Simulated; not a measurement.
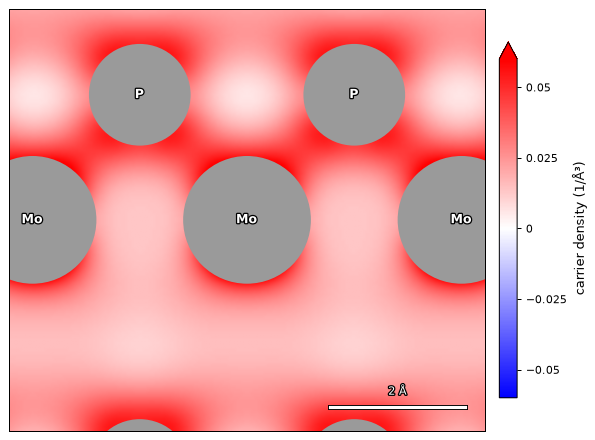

Figure. MoP. Where the extra electron sits when 0.2 electron is added to the 2-atom cell of the calculation (uniform compensating background, atoms fixed); the change of density for each carrier, counted positive where the carrier is: a map on the (110) plane of the conventional cell, with grey discs over the atomic cores. Cores are masked to 1.0 Å (Mo) and 0.8 Å (P).

Space group P-6m2; the calculation finds a residual pressure of about −7 GPa at this fixed cell.

All numbers below come from DFT LDA, scalar-relativistic, plane waves, PAW.

The plotted fields are those of the smooth pseudo-waves, so they aren't physical inside the PAW spheres.

```xyz
2
Lattice="3.2230 0.0000 0.0000 -1.6115 2.7912 0.0000 0.0000 0.0000 3.1910" Properties=species:S:1:pos:R:3 pbc="T T T"
Mo    0.0000    0.0000    0.0000
P     0.0000    1.8608    1.5955
```

> Where does the doped charge go?

The added electron is spread through the whole cell, and no element is preferred much beyond its share of the volume, though the map shows lobes and thin regions outside the cores.
Over the whole cell, outside the cores, it is densest at the edge of the masked cores of Mo and P.
The counter-flow of charge adds up to under 0.1 e for each carrier.
These are shares of the net change, screening included; the states that take the carrier can be more concentrated.
This is very heavy doping, far beyond the dilute limit.

Run times: of two timed runs behind this (inputs of 2 atoms), the shorter needed 19 s of wall time and the longer 23 s, on one thread of Intel Xeon 6975P-C (Granite Rapids). Launch command: `dft run input.yaml --threads 1 --pin off --max-ram 2560MiB --backend cpu --events-out ev --progress --plain --runs-dir out`. The hosts were shared, so the times are rough. The program was a development build.
